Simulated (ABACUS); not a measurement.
## A series of single points on MnHg

System: MnHg (2 atoms in the cell).
Method: Kohn-Sham DFT of a periodic cell, PBE, PseudoDojo NC SR 0.4.1 PBE standard, spin-polarised (ABACUS 3.10.1).

The 7 runs differ only in the geometry, by an even scaling of the cell at fixed fractional positions. The structure derives from an entry of the Crystallography Open Database.

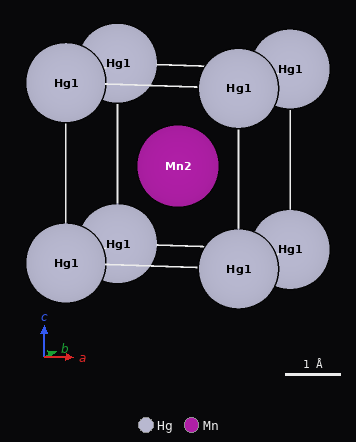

Figure 1. The structure of run 4 (spheres-only view of the cell of the calculation, seen slightly off an axis; atoms are numbered from 1 in the order of the input).

## Input file of run 4
```
INPUT_PARAMETERS
suffix              MnHg
calculation         scf
basis_type          pw
pseudo_dir          ./
symmetry            1
dft_functional      pbe
ecutwfc             97
pseudo_rcut         10
nspin               2
nbands              24
ks_solver           dav
smearing_method     fd
smearing_sigma      0.00367493
scf_thr             1e-08
scf_nmax            100
mixing_type         broyden
mixing_beta         0.4
cal_force           1
cal_stress          1
kpar                4
```

## File STRU of run 4
```
ATOMIC_SPECIES
Hg 200.5920 Hg.upf
Mn 54.9380 Mn.upf

LATTICE_CONSTANT
1.8897261246

LATTICE_VECTORS
3.2880000000 0.0000000000 0.0000000000
0.0000000000 3.2880000000 0.0000000000
0.0000000000 0.0000000000 3.3130000000

ATOMIC_POSITIONS
Direct

Hg
0.0
1
0.0000000000 0.0000000000 0.0000000000 1 1 1 mag 0

Mn
0.0
1
0.5000000000 0.5000000000 0.5000000000 1 1 1 mag 4
```

## File KPT of run 4
```
K_POINTS
0
Gamma
8 8 8 0 0 0
```

Command:
```bash
OMP_NUM_THREADS=1 mpirun -np 4 abacus > log
```

Run 5 differs from it as follows:
```diff
-3.2880000000 0.0000000000 0.0000000000
-0.0000000000 3.2880000000 0.0000000000
-0.0000000000 0.0000000000 3.3130000000
+3.3097754690 0.0000000000 0.0000000000
+0.0000000000 3.3097754690 0.0000000000
+0.0000000000 0.0000000000 3.3349410368
```

## Results, with one run withheld

| run | volume per atom (Å³) | free energy per atom, from the lowest run given (meV) | pressure (GPa) |
| --- | --- | --- | --- |
| 1 | 16.834 | 41.34 | 8.64 |
| 2 | 17.192 | 24.34 | 6.56 |
| 3 | 17.550 | 11.94 | 4.50 |
| 4 | 17.908 | 4.10 | 2.53 |
| 5 | 18.266 | ? | ? |
| 6 | 18.625 | 0.00 | −0.48 |
| 7 | 18.983 | 2.44 | −1.72 |

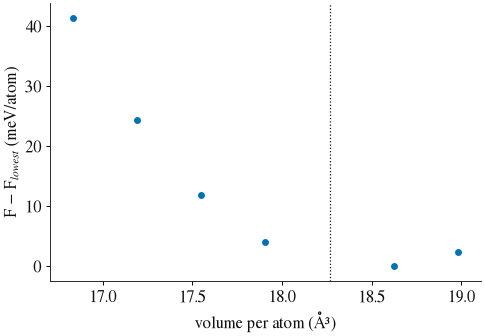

Figure 2. Free energy per atom of the runs given; the dotted line marks run 5.

Fit the runs given and predict run 5.

A cubic polynomial in V^(−2/3) (the Birch–Murnaghan form), fitted to the 6 runs given, misses them by at most 0.14 meV per atom. With x = V^(−2/3) − 0.14656 Å⁻², it reads F = 5.6822 + 3415.1 x + 4.9184e+05 x² + 2.2027e+06 x³ (meV per atom). At run 5 it gives 0.31 meV per atom, and the run itself gives 0.39. The slope of the fit gives a pressure −dF/dV of 0.94 GPa there, and the run prints 0.85 GPa. The two needn't agree exactly: the fit is approximate, and the printed stress carries an error of its own. The fit has its minimum at 18.492 Å³ per atom, where V d²F/dV² gives 73.8 GPa. Cell shape and fractional positions are held, so this is the stiffness under even scaling; the relaxed bulk modulus wasn't computed.

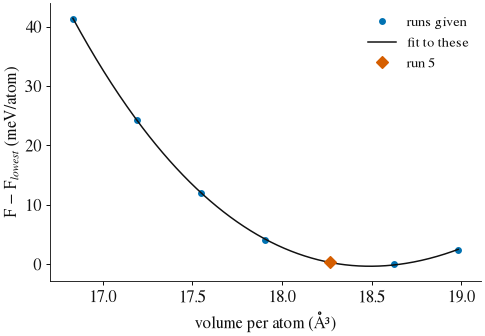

Figure 3. The fit and the withheld run.

## Some lines of the output (run 5)
```
[...]
 E_Fermi        1.2481179408         16.9815157714
 E_Fermi        1.1956002857         16.2669764157
 E_Fermi        1.1957055611         16.2684087615
 E_Fermi        1.1942688678         16.2488615459
 E_Fermi        1.1932954691         16.2356177768
 E_Fermi        1.1936973316         16.2410853969
 E_Fermi        1.1935647958         16.2392821549
 E_Fermi        1.1935502946         16.2390848559
 E_KS(sigma->0) -551.0350714257      -7497.2167692263
 E_Fermi        1.1935440471         16.2389998551
 final etot is -7497.2230789 eV
 EFERMI = 16.238999855 eV
 TOTAL-PRESSURE: 8.514912 KBAR
 !FINAL_ETOT_IS -7497.2230789262866892 eV
```

Notes: Spin–orbit coupling is left out, which matters for Hg.

Timing: 7 timed runs behind this (PBE equation of state; inputs of 2 atoms) took 48 to 71 s of wall time each (median 56 s), on 4 MPI ranks of Intel Xeon Platinum 8375C (Ice Lake). The hosts were shared with other jobs, which can slow a run.
